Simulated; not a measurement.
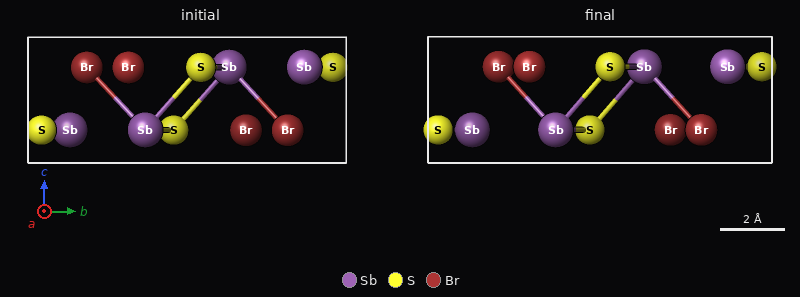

The structure of crystalline SbSBr (built on the database type) before (left) and after (right) a relaxation, at one scale.

The picture is a ball-and-stick view of the cell of the calculation, seen along the a axis.

Case: structure listed in a database for this formula (Pna2_1, No. 33).

Level of theory: DFT PBE, scalar-relativistic, plane waves, PAW.

The input:
```yaml
crystal:
  lattice:
    - [8.46953397, 0.0, 0.0]
    - [0.0, 10.06229994, 0.0]
    - [0.0, 0.0, 3.96725024]
  atoms:
    - { symbol: Sb, position: [0.61287796, 0.36804056, 0.26355486] }
    - { symbol: Sb, position: [0.38712204, 0.63195944, 0.76355486] }
    - { symbol: Sb, position: [0.88712204, 0.86804056, 0.76355486] }
    - { symbol: Sb, position: [0.11287796, 0.13195944, 0.26355486] }
    - { symbol: S, position: [0.33952014, 0.45759538, 0.26185227] }
    - { symbol: S, position: [0.66047986, 0.54240462, 0.76185227] }
    - { symbol: S, position: [0.16047986, 0.95759538, 0.76185227] }
    - { symbol: S, position: [0.83952014, 0.04240462, 0.26185227] }
    - { symbol: Br, position: [0.01796158, 0.6847476, 0.26079287] }
    - { symbol: Br, position: [0.98203842, 0.3152524, 0.76079287] }
    - { symbol: Br, position: [0.48203842, 0.1847476, 0.76079287] }
    - { symbol: Br, position: [0.51796158, 0.8152524, 0.26079287] }
basis:
  ecutwfc: 420
kpoints:
  mp_grid: { grid: [4, 4, 8] }
hamiltonian:
  xc: pbe
scf:
  occupations: { method: gaussian, width: 0.02 }
output:
  forces: true
  stress: true
  eigenvalues: true
relax:
  adjacent_minimum: "off"
  f_tol: 0.01
  max_steps: 80
  cell: { stress_tol: 0.05 }
```

Command:
```bash
dft run input.yaml --threads 1 --pin off --max-ram 2560MiB --backend cpu --events-out ev --progress --plain --runs-dir out
```

**What changed between the two?**

The energy falls by 80.8 meV per cell of the calculation in 9 accepted moves (13 points after the start). The largest force component goes from 0.21 to 0.0043 eV/Å. The pressure goes from 1.34 to 0.00 GPa. The line search rejected the trial steps at points 3, 9, 11 of the run, counted from 0. At 1 point the geometry stayed and the basis and grid were re-selected for the new cell (energy shift of 4.2 meV per cell of the calculation at most each time). The largest moves relative to the cell, 0.30 Å, are those of Br9, Br10, Br11 and Br12. Br11 goes along [−1 1 0]. By element the largest moves are Br 0.30 Å, S 0.15 Å, Sb 0.13 Å. The volume changes by +10.1 %, with a 8.470 → 8.579 Å (+1.3 %), b 10.062 → 10.870 Å (+8.0 %), c 3.967 → 3.992 Å (+0.6 %). Among the contacts that change: Sb1–S6 2.674 → 2.700 Å, Sb1–Br11 2.919 → 2.943 Å, Sb1–S5 2.484 → 2.501 Å. Bond angles that change, for instance: S8–Sb3–Br9 166.2° → 168.3°. Within 0.06 Å the space group is Pnma at the start and Pnma at the end; at a tighter tolerance it can be lower. Cost: 35 min on 1 thread of Arm Neoverse V1 (shared host), peak memory 1 GiB.

Limits of the set-up: without a dispersion correction the spacing of layers or molecules that only dispersion holds together is unreliable.
